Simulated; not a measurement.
System: TiAl₃ (space group I4/mmm).

How it was computed, with an electronic-structure code: plane-wave DFT, no spin polarisation; energies at scaled volumes of the given cell, shape and fractions fixed, counted from the fit's minimum, third-order Birch-Murnaghan fit. All runs: no spin polarisation.

k mesh 10×10×10; occupations Fermi–Dirac; smearing width 0.05 eV; potentials built-in PAW.

Settings that differ: r2SCAN: density cutoff 2000 eV, wave cutoff 500 eV; LDA: density cutoff 1680 eV, wave cutoff 420 eV; PBE: density cutoff 1680 eV, wave cutoff 420 eV.

Describe the result: the pressure against volume, with one curve for each functional. The cases: r2SCAN; LDA; PBE.

The fitted equilibrium volumes, smallest first, are LDA 15.144, r2SCAN 15.649, PBE 15.936 Å³/atom. The fitted bulk moduli, smallest first, are PBE 105.8, r2SCAN 115.3, LDA 116.8 GPa. For r2SCAN, the pressure falls from 8.21 GPa at volume 14.70 Å³/atom to −5.90 GPa at 16.57 Å³/atom, and changes sign near 15.65 Å³/atom. For LDA, the pressure falls from 3.73 GPa at volume 14.70 Å³/atom to −8.75 GPa at 16.57 Å³/atom, and changes sign near 15.15 Å³/atom.

r2SCAN:
| volume (Å³/atom) | pressure (GPa) |
| --- | --- |
| 14.70 | 8.21 |
| 15.01 | 5.23 |
| 15.32 | 2.54 |
| 15.63 | 0.10 |
| 15.95 | −2.10 |
| 16.26 | −4.09 |
| 16.57 | −5.90 |

LDA:
| volume (Å³/atom) | pressure (GPa) |
| --- | --- |
| 14.70 | 3.73 |
| 15.01 | 1.07 |
| 15.32 | −1.33 |
| 15.63 | −3.49 |
| 15.95 | −5.43 |
| 16.26 | −7.18 |
| 16.57 | −8.75 |

PBE:
| volume (Å³/atom) | pressure (GPa) |
| --- | --- |
| 14.70 | 10.09 |
| 15.01 | 7.16 |
| 15.32 | 4.50 |
| 15.63 | 2.10 |
| 15.95 | −0.08 |
| 16.26 | −2.04 |
| 16.57 | −3.82 |

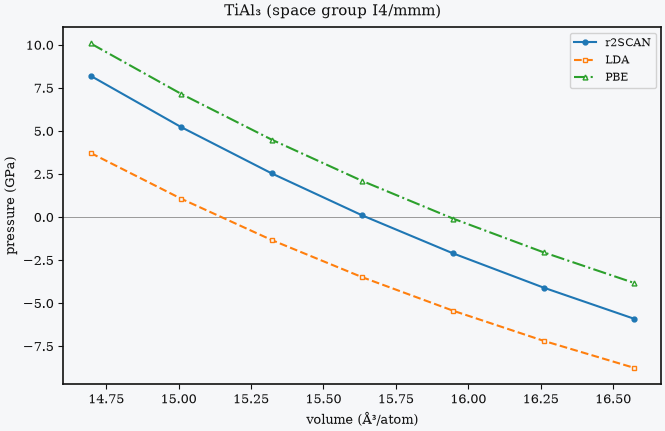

Caveats: the atomic fractions, and in a volume scan the shape, are frozen while scaling, which makes layered, chain and framework solids too stiff.

Wall times with 4 atoms in the input: PBE single point (7 runs), 2.6 to 3.4 s each on 2 threads; LDA single point (7 runs), 5.2 to 9.9 s each on one thread; r2SCAN single point (7 runs), 7.4 to 9.8 s each on 2 threads; PBE equation of state, 22 s on 2 threads; LDA equation of state, 50 s on one thread; r2SCAN equation of state, 58 s on 2 threads. They ran on Arm Neoverse V2 or Intel Xeon at 2.3 GHz. Each time covers all that its run computed. The hosts were shared with other jobs. The program was a development build.
